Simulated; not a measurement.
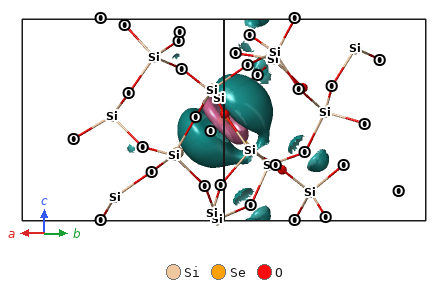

Figure 1: Se on an oxygen site in SiO2 (48-site supercell, charge +1 at the neutral defect's positions). Change of density from the neutral defect, for each electron removed, positive where density is lost: teal surfaces at +0.015 and pink ones at −0.015 1/Å³, in the supercell (defect at the centre) seen along [110] (the regions close to the nuclei are left out). Cores are masked to 0.8 Å (Si), 0.8 Å (Se) and 0.6 Å (O).

Host space group P4_12_12; k mesh 2×2×2, Gaussian smearing of 0.05 eV; spin-polarised; the charge is compensated by a uniform background, with no correction for the cell's size. The whole host distorts in the relaxation (its database cell isn't a minimum at this level), so more than the defect changes. The Se atom has relaxed 1.2 Å away from where it was put; distances are from its end position. The defect started at one place with small seeded moments; other sites and spin states weren't tried.

All numbers below come from DFT PBE, scalar-relativistic, plane waves, PAW.

In a PAW calculation such maps are meaningful between the atoms, not at the nuclei.

Does the defect hold the charge?

The map is the change of the whole density, so it holds the host's screening as well as the carrier: about 55 % of it stands above the even share that like atoms far from the site hold, and about 40 % lies on the three atoms within 2.7 Å of the site, out of 48. The largest shares are on the Se atom at the site (40 %).
- Shares are sums over atomic cells sized by the Bader volumes.
- The moment goes from 0.0 to 1.0 μB.
- The moment changes by about one μB, so the electron removed is of one spin; this alone doesn't say whether it belongs to the defect or to a host band.

Time and hardware: 4 timed runs behind this (inputs of 48 atoms) took 5.1 s to 4.2 min of wall time each, on 4 threads of Intel Xeon Platinum 8488C (Sapphire Rapids). Launch command: `dft run input.yaml --threads 4 --pin off --max-ram 10240MiB --backend cpu --events-out ev --progress --plain --runs-dir out`. The machines were shared, and the program was a development build.
